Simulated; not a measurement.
# LuSb (Fm-3m) in the unnamed code: convergence with ecutfock ratio

Aim: find how far ecutfock ratio must go before the results for LuSb settle, at HSE06. This setting moves, with any that are tied to it; all else stays.

All numbers are computed with the unnamed code; they aren't measurements. Logs are shortened: lines on timing, memory, paths and dates and some standing lists are left out, and cuts for length are marked.

## Step 1: Starting point

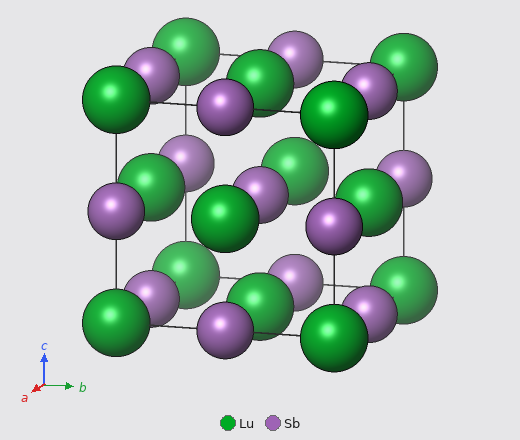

The structure, seen slightly off an axis (lutetium green, antimony purple).

The cell is a database's computed one.

## Step 2: With ecutfock ratio 1

The input, input.yaml:

```yaml
crystal:
  lattice:
    - [0.0, 3.0393308489, 3.0393308489]
    - [3.0393308489, 0.0, 3.0393308489]
    - [3.0393308489, 3.0393308489, 0.0]
  atoms:
    - { symbol: Lu, position: [0.0, 0.0, 0.0] }
    - { symbol: Sb, position: [0.5, 0.5, 0.5] }
hamiltonian:
  xc: hse06
  pseudopotentials: { kind: nc, accuracy: standard }
kpoints:
  mp_grid: { grid: [4, 4, 4] }
scf:
  occupations: { method: methfessel_paxton, width: 0.1 }
  exx: { ecutfock_ratio: 1 }
output:
  forces: true
  stress: true
  eigenvalues: true
```

Potentials or basis: PseudoDojo standard (PBE files).

The run is started by

```console
$ dft run input.yaml --threads 2 --pin off --max-ram 5632MiB --backend cpu --events-out ev --progress --plain --runs-dir out
```

Wall time 2.1 min (2 threads of Arm Neoverse V1, shared host); peak memory 3 GiB.

What came out:

```
Free energy            : -8965.3163 eV
Pressure               : -2.9 GPa
Band gap on the k mesh : none (metal or under the smearing width)
```

## Step 3: With ecutfock ratio 2

input.yaml: that of step 2 with these lines changed.

```diff
@@ -15,3 +15,3 @@
   occupations: { method: methfessel_paxton, width: 0.1 }
-  exx: { ecutfock_ratio: 1 }
+  exx: { ecutfock_ratio: 2 }
 output:
```

Potentials or basis: PseudoDojo standard (PBE files).

The run is started by

```console
$ dft run input.yaml --threads 2 --pin off --max-ram 5632MiB --backend cpu --events-out ev --progress --plain --runs-dir out
```

It took 2.3 min on 2 threads of Arm Neoverse V1, shared host; peak memory 3.2 GiB.

Results:

```yaml
Free_energy: -8965.3160 eV
Pressure: -2.9 GPa
Band_gap_on_the_k_mesh: none (metal or under the smearing width)
```

## Step 4: With ecutfock ratio 3

input.yaml: that of step 3 with these lines changed.

```diff
@@ -15,3 +15,3 @@
   occupations: { method: methfessel_paxton, width: 0.1 }
-  exx: { ecutfock_ratio: 2 }
+  exx: { ecutfock_ratio: 3 }
 output:
```

The run is started by

```console
$ dft run input.yaml --threads 2 --pin off --max-ram 5632MiB --backend cpu --events-out ev --progress --plain --runs-dir out
```

Run time: 2.4 min. Hardware: 2 threads of Arm Neoverse V1, shared host; peak memory 3.3 GiB.

Results (log left out):

* Free energy: -8965.3160 eV
* Pressure: -2.9 GPa
* Band gap on the k mesh: none (metal or under the smearing width)

## Step 5: With ecutfock ratio 4

input.yaml: that of step 4 with these lines changed.

```diff
@@ -15,3 +15,3 @@
   occupations: { method: methfessel_paxton, width: 0.1 }
-  exx: { ecutfock_ratio: 3 }
+  exx: { ecutfock_ratio: 4 }
 output:
```

Potentials or basis: PseudoDojo standard (PBE files).

The run is started by

```console
$ dft run input.yaml --threads 2 --pin off --max-ram 5632MiB --backend cpu --events-out ev --progress --plain --runs-dir out
```

What it wrote:

```text
Warning: output.stress: scf.convergence.dr2_threshold = 1e-7 eV (the SCF's general default) is looser than the 2e-10 eV advised for a printed stress (1e-10 eV for each atom of the cell: 2). What an SCF threshold leaves in a stress goes as its square root, and in the free energy as the threshold itself, and one threshold admits the most on a small cell: of the crystals measured, under no hybrid functional and no lock of the moments, on runs that ended without the residual-converged pass, on stresses that held no estimate of that error, the worst erred by over 100 MPa in a component at 1e-7 eV an atom and by under 5 at 1e-10. Set scf.convergence.dr2_threshold to 2e-10 eV or tighter. The threshold is an SCF's pass mark: one that does not reach it within its budget of iterations ends unconverged, or closes short of it on a stop that the run arms, and scf.convergence.dr2_threshold's page says what that costs each kind of run
Warning: output.stress: scf.exx.energy_threshold = 1e-6 eV is looser than the 2e-8 eV advised for a stress under a hybrid functional (1e-8 eV for each atom of the cell: 2). Every SCF of the exchange loop can meet its threshold on dr2 while the loop round them stops early: no threshold on dr2 bounds what that leaves in the stress. Set scf.exx.energy_threshold to 2e-8 eV or tighter. The threshold is the loop's pass mark: a loop that does not reach it within its budget of cycles ends unconverged, and scf.exx.energy_threshold's page has the law
Warning: RAYON_NUM_THREADS=2 ignored (pool sized by the plan → 2); use --threads N
Engine: dft, aarch64-unknown-linux-gnu
Pseudopotentials: kind: nc
Pseudopotential: Lu, nc, valence charge 25, recommended cutoff 1360.569312 eV (normal), Lu.nc.paw (PseudoDojo's, or run here from an input of PseudoDojo's; its table is named by hamiltonian.pseudopotentials.accuracy)
Pseudopotential: Sb, nc, valence charge 15, recommended cutoff 1088.45545 eV (normal), Sb.nc.paw (PseudoDojo's, or run here from an input of PseudoDojo's; its table is named by hamiltonian.pseudopotentials.accuracy)
Functional definition: HSE06
  parameter a = 0.25
  parameter omega = 0.11/bohr
  exchange = pbe_x - a*pbe_x_sr(omega) + a*exact_x_sr(omega)
  correlation = pbe_c
Crystal: 2 atoms, lattice volume = 56.152 Å³
Basis set: ecut = 1360.569312 eV, 6375 PW (Γ), exchange–correlation on 108×108×108 points (8 copies of the dense FFT grid, shifted against one another)
Bands: 24, of which v1, the nominal top of the filled ones, is band 20 counted from 1 (19 counted from 0)
Symmetry: 48 space group operations
Space group: Fm-3m (ITA 225), of the structure as read, at distance tolerance 3.8e-5 Å
k-points: 8 of 64
Non-local potential: Lu, projectors of the file, l = 0: 2, l = 1: 2, l = 2: 2, l = 3: 2
Non-local potential: Sb, projectors of the file, l = 0: 2, l = 1: 2, l = 2: 2, l = 3: 2
Initial density: superposition of atomic densities (chi_scale 0.1, normalization cell, long waves kept (reshape's long-wave potential 0.00 eV rms))
Initial wavefunctions: pseudopotential atomic-orbital guess
Functional: x = pbe(κ = 0.804, μ = 0.2195149727645171), c = pbe(β = 0.06672455060314922), warm-up for x = pbe(κ = 0.804, μ = 0.2195149727645171) + 0.25 (exact − pbe) at short range (hse, ω = 0.20786987370883472 Å⁻¹), c = pbe(β = 0.06672455060314922); HSE06 as pw.x's `hse` composes it (authors' and Libxc's form: `xc: wpbeh`)
SCF iter   1: F=—  HF=-9184.171852 eV  |F-HF|=—  |Δ(HF+E_count)|=         —  Δρ=5.12e-2  dr2=1.58e0  ethr=1.00e-1  ⟨swp⟩=3.8  Hψ=553  notcnv=0
preconditioner: auto → none  [insulator: Δε(μ)=0.433 eV  Ē_g=17.257 eV  σ=0.100 eV  W_gap=1.01  n_scr=14 (ndim 8)  ℏωp=30.5 eV  f_vac=0.000  D(μ)=-0.09/eV (n_scr^D=0)]
SCF iter   2: F=—  HF=-9183.648214 eV  |F-HF|=—  |Δ(HF+E_count)|=   5.24e-1  S|Δr|=    0.00e0  Δρ=1.50e-2  dr2=1.63e-1  ethr=3.96e-3  ⟨swp⟩=4.2  Hψ=588  notcnv=0
SCF iter   3: F=—  HF=-9183.616875 eV  |F-HF|=—  |Δ(HF+E_count)|=   3.13e-2  S|Δr|=    0.00e0  Δρ=7.74e-3  dr2=1.95e-2  ethr=4.09e-4  ⟨swp⟩=4.4  Hψ=479  notcnv=0
iter 4 solved again at ethr=1.13e-6 eV; its pass at ethr=4.87e-5 eV (dr2=4.50e-4 eV) is discarded
SCF iter   4: F=—  HF=-9183.619928 eV  |F-HF|=—  |Δ(HF+E_count)|=   3.05e-3  S|Δr|=    0.00e0  Δρ=1.26e-3  dr2=4.77e-4  ethr=1.13e-6  ⟨swp⟩=4.2  Hψ=849  notcnv=0
SCF iter   5: F=—  HF=-9183.620115 eV  |F-HF|=—  |Δ(HF+E_count)|=   1.87e-4  S|Δr|=    0.00e0  Δρ=1.49e-4  dr2=6.00e-6  ethr=1.13e-6  ⟨swp⟩=3.0  Hψ=369  notcnv=0
SCF iter   6: F=—  HF=-9183.620117 eV  |F-HF|=—  |Δ(HF+E_count)|=   2.26e-6  S|Δr|=    0.00e0  Δρ=3.99e-5  dr2=6.59e-7  ethr=1.50e-8  ⟨swp⟩=4.0  Hψ=499  notcnv=0
SCF iter   7: F=-9183.620117 eV  HF=-9183.620117 eV  |F-HF|=1.09e-8  |Δ(HF+E_count)|=   1.40e-7  S|Δr|=    0.00e0  Δρ=1.20e-5  dr2=2.69e-8  ethr=1.65e-9  ⟨swp⟩=3.6  Hψ=498  notcnv=0
SCF 1 converged in 7 iterations: F = -9183.620117 eV  dr2 = 2.69e-8
Initial density: handed on by an earlier stage of this run
Initial wavefunctions: those handed on with the density
Functional: x = pbe(κ = 0.804, μ = 0.2195149727645171) + 0.25 (exact − pbe) at short range (hse, ω = 0.20786987370883472 Å⁻¹), c = pbe(β = 0.06672455060314922); HSE06 as pw.x's `hse` composes it (authors' and Libxc's form: `xc: wpbeh`)
[... 20 lines left out ...]
SCF iter   5: F=—  HF=-8965.316042 eV  |F-HF|=—  |Δ(HF+E_count)|=   4.91e-8  S|Δr|=    0.00e0  Δρ=2.32e-6  dr2=1.96e-8  ethr=3.04e-10  ⟨swp⟩=3.0  Hψ=465  notcnv=0
SCF iter   6: F=-8965.316042 eV  HF=-8965.316042 eV  |F-HF|=2.61e-9  |Δ(HF+E_count)|=   1.59e-7  S|Δr|=    0.00e0  Δρ=4.31e-6  dr2=6.95e-9  ethr=3.21e-12  ⟨swp⟩=5.1  Hψ=692  notcnv=0
SCF 3 converged in 6 iterations: F = -8965.316042 eV  dr2 = 6.95e-9
  Residual-converged pass: ⟨swp⟩=2.4  Hψ=324  notcnv=0  max |occ|·‖R‖ = 2.4e-6 eV (tolerance 2.4e-6 eV)  dr2=6.95e-9  max |Δocc| = 2.3e-16
hybrid outer 2: dexx = +9.058e-6 eV, tail = 1.08e-7 eV, Δε = 6.18e-3 eV (about 1.93e-4 eV left of the loop's levels)
Exchange kernel: α = 0.2500, screened, ω = 0.2079 Å⁻¹, Wigner–Seitz truncation, v(0) = 1035.2707 eV·Å³, q-mesh 4×4×4, nearest image of the exchange supercell L = 17.19 Å, pair-density grid 45×45×45, exact exchange by density-matrix convolution
Frozen-core exchange: scaled_semilocal
SCF iter   1: F=—  HF=-8965.316045 eV  |F-HF|=—  |Δ(HF+E_count)|=         —  Δρ=2.39e-5  dr2=8.33e-8  ethr=1.35e-9  ⟨swp⟩=4.0  Hψ=464  notcnv=0
preconditioner: auto → none  [insulator: Δε(μ)=0.765 eV  Ē_g=18.693 eV  σ=0.100 eV  W_gap=1.00  n_scr=14 (ndim 8)  ℏωp=30.5 eV  f_vac=0.000  D(μ)=-0.00/eV (n_scr^D=0)]
SCF iter   2: F=-8965.316045 eV  HF=-8965.316045 eV  |F-HF|=3.47e-10  |Δ(HF+E_count)|=   3.73e-8  S|Δr|=    0.00e0  Δρ=1.49e-6  dr2=7.81e-10  ethr=1.97e-10  ⟨swp⟩=3.0  Hψ=438  notcnv=0
SCF 4 converged in 2 iterations: F = -8965.316045 eV  dr2 = 7.81e-10
  Residual-converged pass: ⟨swp⟩=3.8  Hψ=449  notcnv=0  max |occ|·‖R‖ = 2.4e-6 eV (tolerance 2.4e-6 eV)  dr2=7.71e-10  max |Δocc| = 6.6e-16
hybrid outer 3: dexx = +3.171e-9 eV, tail = 1.61e-9 eV, Δε = 1.36e-4 eV (about 1.95e-5 eV left of the loop's levels), ΔF = 5.72e-28 eV/Å (tail 1.81e-28)
hybrid SCF converged: 3 outer / 15 inner (+7 warm-up), last move |dexx| = 3.17e-9 eV, tail = 1.61e-9 eV
Stability not checked: this state was not tested for a lower state beside it, because the functional holds exact exchange (a hybrid, or Hartree-Fock), whose exchange loop this test does not read (fock_operator; see scf.lower_state_search)
Free energy (F): -8965.316045 eV
Frozen-core exchange: scaled_semilocal
Harris-Foulkes:  -8965.316045 eV  (|F-HF|=3.47e-10)
Internal energy: -8965.316045 eV  (E = F + TS)
E sigma→0 (E₀):  -8965.316045 eV
Entropy (-TS):   0.000000 eV (0.000 meV/atom)
Fermi energy:    13.041462 eV
Step filling:    the computed levels leave a gap of 0.7653 eV = 7.7 smearing widths at the electron count; against every level under it full and every level over it empty, smearing changes F+E_penalty+E_count by +1.53e-6 meV and its σ→0 estimate by -1.00e-5 meV
--- Per-component energies (eV) ---
  E_band       = -189.153823
  E_kinetic    = 5556.140016
  E_local      = -7802.594673  (includes V_loc(G=0)·N_el)
  E_nonlocal   = -2719.287797
  E_hartree    = 2989.334000
  E_xc         = -1264.561419
  E_vxc        = -921.332549  (∫ρ·V_xc dr)
  E_exx        = -140.373995  (= α·E_x^exact, valence–valence)
  E_ewald      = -5583.972176
  E_smearing   = 0.000000  (= −TS)
  E_closure    = -0.000001  (closes the sum)
  Σ components = -8965.316045   (vs F -8965.316045, Δ=0.00e0)
--- Forces (eV/Å), atoms counted from 1 ---
  atom   1  Lu     0.00000000    -0.00000000     0.00000000
  atom   2  Sb     0.00000000    -0.00000000    -0.00000000
  max |Σ_I F_I| component: 1.62e-27 eV/Å
--- Stress (GPa, compression-positive) ---
       -2.856269      -0.000000       0.000000
        0.000000      -2.856269      -0.000000
       -0.000000       0.000000      -2.856269
  P = ⅓ Tr σ = -2.8563 GPa (-28.563 kbar)
--- Band table (eV; the first three rows and the last of 8) ---
  k-point 0: bands = ["-47.5637", "-16.9754", "-16.9754", "-16.9754", "-15.4555", "-15.4555", "-15.4154", "-15.4154", "-15.4154", "1.2585", "6.7849", "6.7849", "6.7849", "6.7914", "6.8353", "6.8353", "6.8353", "13.5910", "13.5910", "13.5910", "14.5102", "14.5102", "14.5102", "15.1017"]
  k-point 1: bands = ["-47.5629", "-17.0145", "-17.0016", "-17.0016", "-15.4263", "-15.4263", "-15.4114", "-15.4114", "-15.4107", "2.0047", "6.7833", "6.7994", "6.8080", "6.8080", "6.8241", "6.8241", "6.8356", "9.9228", "11.5704", "11.5704", "15.2320", "15.3688", "15.3688", "17.9947"]
  k-point 2: bands = ["-47.5621", "-17.0534", "-17.0269", "-17.0269", "-15.4096", "-15.4096", "-15.4063", "-15.3958", "-15.3958", "3.1356", "6.8060", "6.8118", "6.8118", "6.8359", "6.8378", "6.8378", "6.8672", "7.4104", "10.6341", "10.6341", "16.6007", "16.6349", "16.6349", "16.8292"]
  k-point 7: bands = ["-47.5616", "-17.0306", "-17.0230", "-17.0230", "-15.4526", "-15.4144", "-15.4100", "-15.4100", "-15.4042", "3.1604", "6.7969", "6.8083", "6.8083", "6.8142", "6.8261", "6.8261", "6.8528", "9.6600", "9.6600", "9.8306", "15.7260", "15.8727", "15.8727", "17.4293"]
```

It took 2.4 min on 2 threads of Arm Neoverse V1, shared host; peak memory 3.3 GiB.

Results:

* Free energy: -8965.3160 eV
* Pressure: -2.9 GPa
* Band gap on the k mesh: none (metal or under the smearing width)

## Step 6: Result

| ecutfock ratio | energy less the tightest run, at zero smearing (meV/atom) | SCF cycles | CPU time (s) | peak memory (GiB) |
| --- | --- | --- | --- | --- |
| 1 | -0.14 | 22 | 250 | 3 |
| 2 | 0.00 | 22 | 270 | 3.2 |
| 3 | 0.00 | 22 | 280 | 3.3 |
| 4 | 0.00 | 22 | 280 | 3.3 |

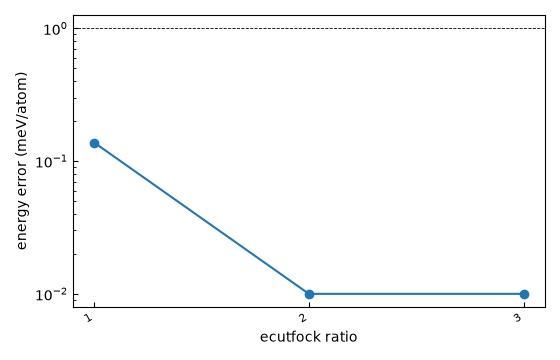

Size of the energy error against the tightest run, which is left out; errors under 0.01 meV/atom are drawn at 0.01, and the dashed line marks 1 meV/atom.

Against the tightest run, the energy stays within 1 meV/atom from 1 on. The tightest run that finished is the yardstick and may itself not be fully converged.

Caveats: all runs use coarse meshes; the potentials were made for another functional, which shifts forces and pressure; the thresholds are loose for stress.
